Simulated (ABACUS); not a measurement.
# Geometry relaxation of SiC (part 2 of 2)

The same run, continued: SiC (F-43m, 2 atoms in the cell); Kohn-Sham DFT of a periodic cell, SOGGA, PseudoDojo NC SR 0.4 PBEsol stringent, no spin polarisation (ABACUS 3.10.1); cutoff 1115.67 eV, 8×8×8 k-mesh, fermi-dirac of 0.05 eV. The structure derives from an entry of the Crystallography Open Database.

### What the program printed, continued
```
------------------------------------------------------------------------------------------
                       Si1         0.0000000000         0.0000000000         0.0000000000
                        C1         0.0000000000         0.0000000000         0.0000000000
------------------------------------------------------------------------------------------

----------------------------------------------------------------
 TOTAL-STRESS (KBAR)
----------------------------------------------------------------
       -16.4875555544        -0.0000000000         0.0000000000
        -0.0000000000       -16.4875555544         0.0000000000
        -0.0000000000         0.0000000000       -16.4875555544
----------------------------------------------------------------
 TOTAL-PRESSURE: -16.487556 KBAR

 Largest gradient in force is 0.000000 eV/A.
 Threshold is 0.020000 eV/A.

 Largest gradient in stress is 16.487556 kbar.
 Threshold is 1.000000 kbar.

 Relaxation is not converged yet!
CARTESIAN COORDINATES ( UNIT =       5.823325889500 Bohr ).
    atom                   x                   y                   z     mag                  vx                  vy                  vz
tauc_Si1            0.0000000000        0.0000000000        0.0000000000  0.0000        0.0000000000        0.0000000000        0.0000000000
tauc_C1            1.0550138770        1.0550138770        1.0550138770  0.0000        0.0000000000        0.0000000000        0.0000000000

                          Volume (Bohr^3) = 137.418126
                             Volume (A^3) = 20.363241

 Lattice vectors: (Cartesian coordinate: in unit of a_0)
            -0.000000           +0.703343           +0.703343
            +0.703343           +0.000000           +0.703343
            +0.703343           +0.703343           +0.000000
 Reciprocal vectors: (Cartesian coordinate: in unit of 2 pi/a_0)
            -0.710891           +0.710891           +0.710891
            +0.710891           -0.710891           +0.710891
            +0.710891           +0.710891           -0.710891

 -------------------------------------------
 STEP OF RELAXATION : 2
 -------------------------------------------

[... set-up of the moved cell ...]

 PW ALGORITHM --------------- ION=   2  ELEC=   1--------------------------------
 Notice: Threshold on eigenvalues was too large.
 hsover_error=0.080000 > DRHO=0.000068
 Origin diag ethr = 0.010000
 New diag ethr = 0.000001

 Density error is 0.000056687310
                          Error Threshold = 0.000000854942
----------------------------------------------------------
     Energy           Rydberg                 eV
----------------------------------------------------------
 E_KohnSham     -20.4581121683       -278.3468958121
 E_Harris       -20.4429209790       -278.1402090779
 E_Fermi        0.7507640968         10.2146695709
----------------------------------------------------------

[... 2 further cycles ...]
 PW ALGORITHM --------------- ION=   2  ELEC=   4--------------------------------

 Density error is 0.000000006724
                          Error Threshold = 0.000000002203
----------------------------------------------------------
     Energy           Rydberg                 eV
----------------------------------------------------------
 E_KohnSham     -20.4581293658       -278.3471297957
 E_KS(sigma->0) -20.4581293576       -278.3471296851
 E_Harris       -20.4580273132       -278.3457412988
 E_band         2.1618125445         29.4129686131
 E_one_elec     5.7995084900         78.9063610637
 E_Hartree      2.2543996591         30.6726809332
 E_xc           -7.4687945979        -101.6181637236
 E_Ewald        -21.0432429007       -286.3080078477
 E_entropy(-TS) -0.0000000163        -0.0000002213
 E_descf        0.0000000000         0.0000000000
 E_exx          0.0000000000         0.0000000000
 E_Fermi        0.7517922709         10.2286585966
----------------------------------------------------------

 charge density convergence is achieved
 final etot is -278.34712979569 eV
 EFERMI = 10.22865859657 eV

 STATE ENERGY(eV) AND OCCUPATIONS    NSPIN == 1
[... levels at 8 further k points ...]

------------------------------------------------------------------------------------------
 TOTAL-FORCE (eV/Angstrom)
------------------------------------------------------------------------------------------
                       Si1         0.0000000000         0.0000000000         0.0000000000
                        C1         0.0000000000         0.0000000000         0.0000000000
------------------------------------------------------------------------------------------

----------------------------------------------------------------
 TOTAL-STRESS (KBAR)
----------------------------------------------------------------
        19.7732004676         0.0000000000         0.0000000000
         0.0000000000        19.7732004676        -0.0000000000
         0.0000000000        -0.0000000000        19.7732004676
----------------------------------------------------------------
 TOTAL-PRESSURE: 19.773200 KBAR

 Largest gradient in force is 0.000000 eV/A.
 Threshold is 0.020000 eV/A.

 Largest gradient in stress is 19.773200 kbar.
 Threshold is 1.000000 kbar.

 Relaxation is not converged yet!
CARTESIAN COORDINATES ( UNIT =       5.823325889500 Bohr ).
    atom                   x                   y                   z     mag                  vx                  vy                  vz
tauc_Si1            0.0000000000        0.0000000000        0.0000000000  0.0000        0.0000000000        0.0000000000        0.0000000000
tauc_C1            1.0580479971        1.0580479971        1.0580479971  0.0000        0.0000000000        0.0000000000        0.0000000000

                          Volume (Bohr^3) = 138.607143
                             Volume (A^3) = 20.539435

 Lattice vectors: (Cartesian coordinate: in unit of a_0)
            -0.000000           +0.705365           +0.705365
            +0.705365           +0.000000           +0.705365
            +0.705365           +0.705365           +0.000000
 Reciprocal vectors: (Cartesian coordinate: in unit of 2 pi/a_0)
            -0.708853           +0.708853           +0.708853
            +0.708853           -0.708853           +0.708853
            +0.708853           +0.708853           -0.708853

 -------------------------------------------
 STEP OF RELAXATION : 3
 -------------------------------------------

[... set-up of the moved cell ...]

 PW ALGORITHM --------------- ION=   3  ELEC=   1--------------------------------
 Notice: Threshold on eigenvalues was too large.
 hsover_error=0.080000 > DRHO=0.000140
 Origin diag ethr = 0.010000
 New diag ethr = 0.000002

 Density error is 0.000138390147
                          Error Threshold = 0.000001743960
----------------------------------------------------------
     Energy           Rydberg                 eV
----------------------------------------------------------
 E_KohnSham     -20.4581663560       -278.3476330741
 E_Harris       -20.4820629649       -278.6727631170
 E_Fermi        0.7456659344         10.1453055125
----------------------------------------------------------

[... 3 further cycles ...]
 PW ALGORITHM --------------- ION=   3  ELEC=   5--------------------------------

 Density error is 0.000000000455
                          Error Threshold = 0.000000000206
----------------------------------------------------------
     Energy           Rydberg                 eV
----------------------------------------------------------
 E_KohnSham     -20.4582085902       -278.3482076999
 E_KS(sigma->0) -20.4582085827       -278.3482075974
 E_Harris       -20.4581929290       -278.3479946183
 E_band         2.1110451567         28.7222428669
 E_one_elec     5.7195964289         77.8191016936
 E_Hartree      2.2604749678         30.7553397481
 E_xc           -7.4553819014        -101.4356746245
 E_Ewald        -20.9828980705       -285.4869743121
 E_entropy(-TS) -0.0000000151        -0.0000002050
 E_descf        0.0000000000         0.0000000000
 E_exx          0.0000000000         0.0000000000
 E_Fermi        0.7440508101         10.1233306183
----------------------------------------------------------

 charge density convergence is achieved
 final etot is -278.34820769986 eV
 EFERMI = 10.12333061834 eV

 STATE ENERGY(eV) AND OCCUPATIONS    NSPIN == 1
 1/8 kpoint (Cartesian) = 0.00000 0.00000 0.00000 (1807 pws)
       1      -5.978935       0.003906
       2       9.551855       0.003906
       3       9.551855       0.003906
       4       9.551855       0.003906
       5      15.744328       0.000000
       6      16.793543       0.000000
       7      16.793543       0.000000
       8      16.793543       0.000000

 2/8 kpoint (Cartesian) = 0.08861 0.08861 0.08861 (1768 pws)
       1      -5.670611       0.031250
       2       8.040767       0.031250
       3       9.346850       0.031250
       4       9.346850       0.031250
       5      15.963006       0.000000
       6      17.147877       0.000000
       7      17.147877       0.000000
       8      17.339620       0.000000

 3/8 kpoint (Cartesian) = 0.17721 0.17721 0.17721 (1760 pws)
       1      -4.767509       0.031250
       2       5.189349       0.031250
       3       8.935550       0.031250
       4       8.935550       0.031250
       5      15.474688       0.000000
       6      17.380830       0.000000
       7      17.380830       0.000000
       8      18.829643       0.000000

 4/8 kpoint (Cartesian) = 0.26582 0.26582 0.26582 (1745 pws)
       1      -3.386187       0.031250
       2       2.404137       0.031250
       3       8.604895       0.031250
       4       8.604895       0.031250
       5      15.067403       0.000000
       6      16.925335       0.000000
       7      16.925335       0.000000
       8      19.415613       0.000000

 5/8 kpoint (Cartesian) = 0.35443 0.35443 0.35443 (1772 pws)
       1      -2.328431       0.015625
       2       0.850795       0.015625
       3       8.484971       0.015625
       4       8.484971       0.015625
       5      14.928944       0.000000
       6      16.662291       0.000000
       7      16.662291       0.000000
       8      19.411913       0.000000

 6/8 kpoint (Cartesian) = 0.00000 0.00000 0.17721 (1768 pws)
       1      -5.567762       0.023438
       2       8.430868       0.023437
       3       8.835655       0.023437
       4       8.835655       0.023437
       5      15.625569       0.000000
       6      16.749767       0.000000
       7      17.866221       0.000000
       8      17.866221       0.000000

[... levels at 2 further k points ...]

------------------------------------------------------------------------------------------
 TOTAL-FORCE (eV/Angstrom)
------------------------------------------------------------------------------------------
                       Si1         0.0000000000         0.0000000000         0.0000000000
                        C1         0.0000000000         0.0000000000         0.0000000000
------------------------------------------------------------------------------------------

----------------------------------------------------------------
 TOTAL-STRESS (KBAR)
----------------------------------------------------------------
        -0.0224014254        -0.0000000000        -0.0000000000
        -0.0000000000        -0.0224014254         0.0000000000
        -0.0000000000         0.0000000000        -0.0224014254
----------------------------------------------------------------
 TOTAL-PRESSURE: -0.022401 KBAR

 Largest gradient in force is 0.000000 eV/A.
 Threshold is 0.020000 eV/A.

 Largest gradient in stress is 0.022401 kbar.
 Threshold is 1.000000 kbar.

 Relaxation is converged!

 --------------------------------------------
 !FINAL_ETOT_IS -278.3482076998591879 eV
 --------------------------------------------
```

### Standard output
```
ABACUS v3.10.1

               Atomic-orbital Based Ab-initio Computation at UStc

 dft_functional readin is: GGA_X_SOGGA+GGA_C_PBE
 dft_functional in pseudopot file is: PBESOL
 Please make sure this is what you need
 dft_functional readin is: GGA_X_SOGGA+GGA_C_PBE
 dft_functional in pseudopot file is: PBESOL
 Please make sure this is what you need
 UNIFORM GRID DIM        : 36 * 36 * 36
 UNIFORM GRID DIM(BIG)   : 36 * 36 * 36
func,idGGA_X_SOGGA 150
func,idGGA_C_PBE 130
 ---------------------------------------------------------
 Cell relaxation calculations
 ---------------------------------------------------------
 SPIN    KPOINTS         PROCESSORS  THREADS
 1       29              4           4
 ---------------------------------------------------------
 Use plane wave basis
 ---------------------------------------------------------
 ELEMENT NATOM       XC
 Si      1
 C       1
 ---------------------------------------------------------
 Initial plane wave basis and FFT box
 ---------------------------------------------------------
 -------------------------------------------
 STEP OF RELAXATION : 1
 -------------------------------------------
 START CHARGE      : atomic
 ITER       ETOT/eV          EDIFF/eV         DRHO
 DA1     -2.76640466e+02   0.00000000e+00   3.9919e-01
 DA2     -2.78130869e+02  -1.49040272e+00   8.3054e-02
 DA3     -2.78343507e+02  -2.12638511e-01   1.2305e-03
 DA4     -2.78347174e+02  -3.66684525e-03   7.0002e-05
 DA5     -2.78347410e+02  -2.36031863e-04   2.3069e-06
 DA6     -2.78347416e+02  -6.19505080e-06   5.3766e-08
 DA7     -2.78347417e+02  -1.25364717e-07   9.0999e-10
----------------------------------------------------------------
 TOTAL-STRESS (KBAR)
----------------------------------------------------------------
       -16.4875555544        -0.0000000000         0.0000000000
        -0.0000000000       -16.4875555544         0.0000000000
        -0.0000000000         0.0000000000       -16.4875555544
----------------------------------------------------------------
 TOTAL-PRESSURE: -16.487556 KBAR

 ETOT DIFF (eV)       : 0.000000
 LARGEST GRAD (eV/A)  : 0.000000
 -------------------------------------------
 STEP OF RELAXATION : 2
 -------------------------------------------
 ITER       ETOT/eV          EDIFF/eV         DRHO
 DA1     -2.78346896e+02   0.00000000e+00   5.6687e-05
 DA2     -2.78347100e+02  -2.03714673e-04   1.0829e-05
 DA3     -2.78347129e+02  -2.97153975e-05   1.7623e-07
 DA4     -2.78347130e+02  -5.53566267e-07   6.7236e-09
----------------------------------------------------------------
 TOTAL-STRESS (KBAR)
----------------------------------------------------------------
        19.7732004676         0.0000000000         0.0000000000
         0.0000000000        19.7732004676        -0.0000000000
         0.0000000000        -0.0000000000        19.7732004676
----------------------------------------------------------------
 TOTAL-PRESSURE: 19.773200 KBAR

 ETOT DIFF (eV)       : 0.000287
 LARGEST GRAD (eV/A)  : 0.000000
 -------------------------------------------
 STEP OF RELAXATION : 3
 -------------------------------------------
 ITER       ETOT/eV          EDIFF/eV         DRHO
 DA1     -2.78347633e+02   0.00000000e+00   1.3839e-04
 DA2     -2.78348133e+02  -4.99600825e-04   2.6856e-05
 DA3     -2.78348206e+02  -7.35809622e-05   4.0865e-07
 DA4     -2.78348208e+02  -1.39115872e-06   1.6485e-08
 DA5     -2.78348208e+02  -5.28381114e-08   4.5497e-10
----------------------------------------------------------------
 TOTAL-STRESS (KBAR)
----------------------------------------------------------------
        -0.0224014254        -0.0000000000        -0.0000000000
        -0.0000000000        -0.0224014254         0.0000000000
        -0.0000000000         0.0000000000        -0.0224014254
----------------------------------------------------------------
 TOTAL-PRESSURE: -0.022401 KBAR

 ETOT DIFF (eV)       : -0.001078
 LARGEST GRAD (eV/A)  : 0.000000
```

### Trajectory as extended XYZ (Å, eV, eV/Å), 3 frames, from step=0 to step=2
```
2
Lattice="0.0000 2.1790 2.1790 2.1790 0.0000 2.1790 2.1790 2.1790 0.0000" Properties=species:S:1:pos:R:3:forces:R:3 step=0 energy=-278.34742 pressure_GPa=-1.65
Si    0.0000    0.0000    0.0000    0.0000   0.0000   0.0000
C     3.2685    3.2685    3.2685    0.0000   0.0000   0.0000
2
Lattice="-0.0000 2.1674 2.1674 2.1674 0.0000 2.1674 2.1674 2.1674 0.0000" Properties=species:S:1:pos:R:3:forces:R:3 step=1 energy=-278.34713 pressure_GPa=1.98
Si    0.0000    0.0000    0.0000    0.0000   0.0000   0.0000
C     3.2511    3.2511    3.2511    0.0000   0.0000   0.0000
2
Lattice="-0.0000 2.1736 2.1736 2.1736 0.0000 2.1736 2.1736 2.1736 0.0000" Properties=species:S:1:pos:R:3:forces:R:3 step=2 energy=-278.34821 pressure_GPa=-0.00
Si    0.0000    0.0000    0.0000    0.0000   0.0000   0.0000
C     3.2605    3.2605    3.2605    0.0000   0.0000   0.0000
```

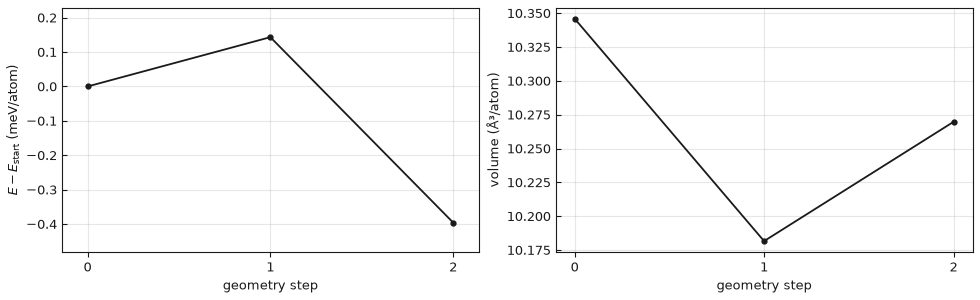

Figure 1. Progress of the relaxation, step by step (steps are counted from 0). The energy falls by 0.4 meV per atom in 2 geometry steps. All forces vanish by symmetry, so only the cell relaxes. The pressure goes from −1.65 to 0.00 GPa. No atom moves by more than 0.005 Å relative to the cell. Cell: a = b = c 4.358 → 4.347 Å (−0.2 %). Volume −0.7 %. Distances before and after: Si1–C2 1.887 → 1.882 Å. The space group stays F-43m (No. 216). (Atoms are counted from 1 in the order of the input.)

The run was set up as follows.

### Input
```
INPUT_PARAMETERS
suffix              SiC
calculation         cell-relax
basis_type          pw
pseudo_dir          ./
symmetry            1
dft_functional      GGA_X_SOGGA+GGA_C_PBE
ecutwfc             82
pseudo_rcut         10
nspin               1
nbands              8
ks_solver           dav
smearing_method     fd
smearing_sigma      0.00367493
scf_thr             1e-08
scf_nmax            100
mixing_type         broyden
mixing_beta         0.7
cal_force           1
cal_stress          1
relax_nmax          60
force_thr_ev        0.02
relax_method        cg
out_stru            1
stress_thr          1
kpar                4
```

### File STRU
```
ATOMIC_SPECIES
Si 28.0850 Si.upf
C 12.0110 C.upf

LATTICE_CONSTANT
5.8233258895

LATTICE_VECTORS
0.0000000000 0.7071067812 0.7071067812
0.7071067812 0.0000000000 0.7071067812
0.7071067812 0.7071067812 0.0000000000

ATOMIC_POSITIONS
Cartesian

Si
0.0
1
0.0000000000 0.0000000000 0.0000000000 1 1 1

C
0.0
1
1.0606601718 1.0606601718 1.0606601718 1 1 1
```

### File KPT
```
K_POINTS
0
Gamma
8 8 8 0 0 0
```

Launch command:
```bash
OMP_NUM_THREADS=1 mpirun -np 4 abacus > log
```

### Key numbers

```json
{"quantity": "outcome", "value": "converged"}
{"quantity": "space group (tolerance 0.01 Å)", "value": "F-43m (216)"}
{"quantity": "electrons treated", "value": "8"}
{"quantity": "free energy", "value": "−278.3482 eV"}
{"quantity": "Fermi energy", "value": "10.123 eV"}
{"quantity": "gap on the k-point mesh", "value": "1.13 eV"}
{"quantity": "pressure", "value": "0.00 GPa"}
{"quantity": "final volume", "value": "20.54 Å³"}
{"quantity": "largest force (length of the vector) at the end", "value": "under 0.001 eV/Å"}
{"quantity": "final cell", "value": "a = 3.074 Å, b = 3.074 Å, c = 3.074 Å, α = 60.00°, β = 60.00°, γ = 60.00°"}
{"quantity": "hardware", "value": "4 threads of AMD EPYC (Zen 3), 16 GiB of memory available, shared host"}
```
